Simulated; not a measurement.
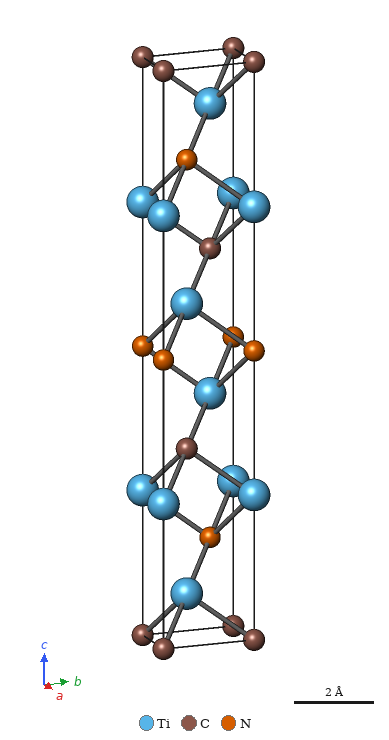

The image is a ball-and-stick drawing of a crystal, viewed slightly off an axis. Thin lines show the conventional unit cell, with boundary atoms drawn in all their periodic places. Cell: a = 3.02 Å, b = 3.02 Å, c = 14.86 Å, α = 90.00°, β = 90.00°, γ = 120.00°.

The structure comes from a structure listed in the Materials Project. Earlier steps of the study may have refined or changed the cell and positions. The program was used for an electronic-structure calculation on it.

Question: What structure is drawn here?

Answer: The formula is Ti2CN. The lattice is rhombohedral (trigonal R) and the space group R-3m (No. 166). Cell content 6 Ti, 3 C, 3 N; Z = 3. The coordination shell of Ti holds three N and three C in an octahedral arrangement (about 2.1 Å to N, 2.1 Å to C). Around each C lie six Ti in an octahedral arrangement at about 2.1 Å. N is surrounded by six Ti in an octahedral arrangement at about 2.1 Å. Some metal-metal contacts may not be counted. The bonds build a three-dimensional framework.

Computational set-up: DFT r2SCAN, scalar-relativistic, plane waves, PAW, a cutoff energy of 500 eV, k-points about 0.14 Å⁻¹ apart, Gaussian smearing of 0.1 eV, no spin polarisation.

Question: Is the electronic structure metallic or gapped?

Answer: No gap: in this calculation bands cross the Fermi level.

Question: What are the atomic charges by Bader's partition?

Answer: Ti +1.83 e; C -1.90 e; N -1.77 e.

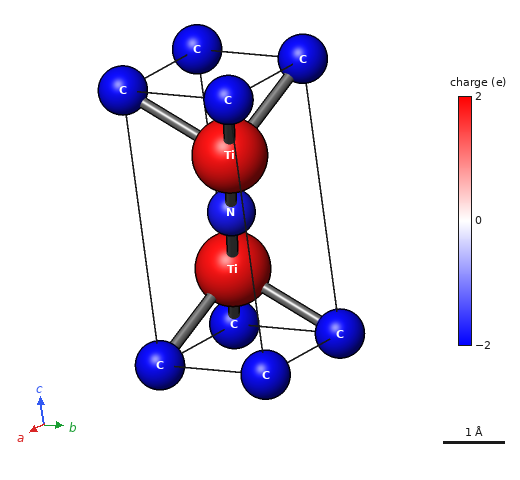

The atoms coloured by those charges. The run's cell of 4 atoms is drawn in a reduced setting, so axes and origin can differ from the first picture.

Question: Does the calculation find this structure at rest?

Answer: Yes. All forces vanish to within 0.01 eV/Å. The pressure is 0.0 GPa, close to zero.

Timing: the r2SCAN single point behind this (4 atoms in its input) needed 4.2 min (wall time) on one thread of Arm Neoverse V1. The command was `dft run input.yaml --threads 1 --pin off --max-ram 2560MiB --backend cpu --events-out ev --progress --plain --runs-dir out`. The host was shared with other jobs. The program was a development build.
